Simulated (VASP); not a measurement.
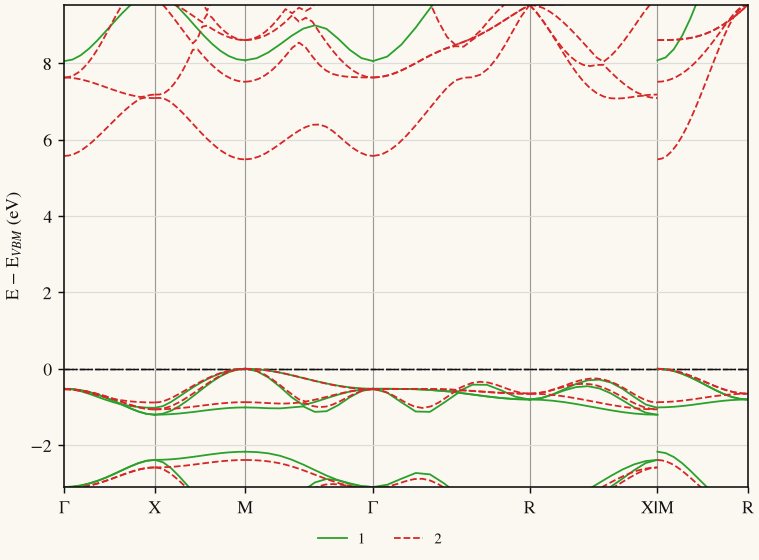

Band structures of cubic antiperovskite-type Li3OCl, space group Pm-3m (No. 221), 5 atoms in the cell (cubic a = 3.908 Å), by two methods on the same cell. Each is counted from its own valence-band top.

**Which curve is which? The methods: r2SCAN, r2SCAN-EpsX.**

1 is r2SCAN-EpsX; 2 is r2SCAN. r2SCAN-EpsX gives a gap of 8.06 eV along the path and r2SCAN gives a gap of 5.48 eV along the path.

Settings. r2SCAN-EpsX: a hybrid whose share of exact exchange is set to 1/ε∞, VASP PAW PBE potentials, release 64 (Cl, O, Li_sv), no spin polarisation, no spin-orbit coupling, 4×4×4 k mesh, 520 eV cutoff, Gaussian smearing of 0.02 eV (VASP). r2SCAN: VASP PAW PBE potentials, release 64 (Cl, O, Li_sv), no spin polarisation, no spin-orbit coupling, 8×8×8 k mesh, 520 eV cutoff, Gaussian smearing of 0.02 eV (VASP 6.6.1).

The PAW data sets were made with another functional. The cell comes from a database of computed structures, and whether it is the stable form of this composition wasn't checked. LDA, GGA and most meta-GGA functionals understate gaps. r2SCAN-EpsX: the k mesh is thin for exact exchange.

Wall time of the runs with 5 atoms in the input: r2SCAN band structure, 3.8 min on 2 MPI ranks of Intel Xeon Platinum 8259CL (Skylake/Cascade Lake); r2SCAN-EpsX band structure, 8 min on 4 MPI ranks of Intel Xeon Platinum 8488C (Sapphire Rapids). The times give a sense of scale, and aren't a controlled comparison. The hosts were shared with other jobs.
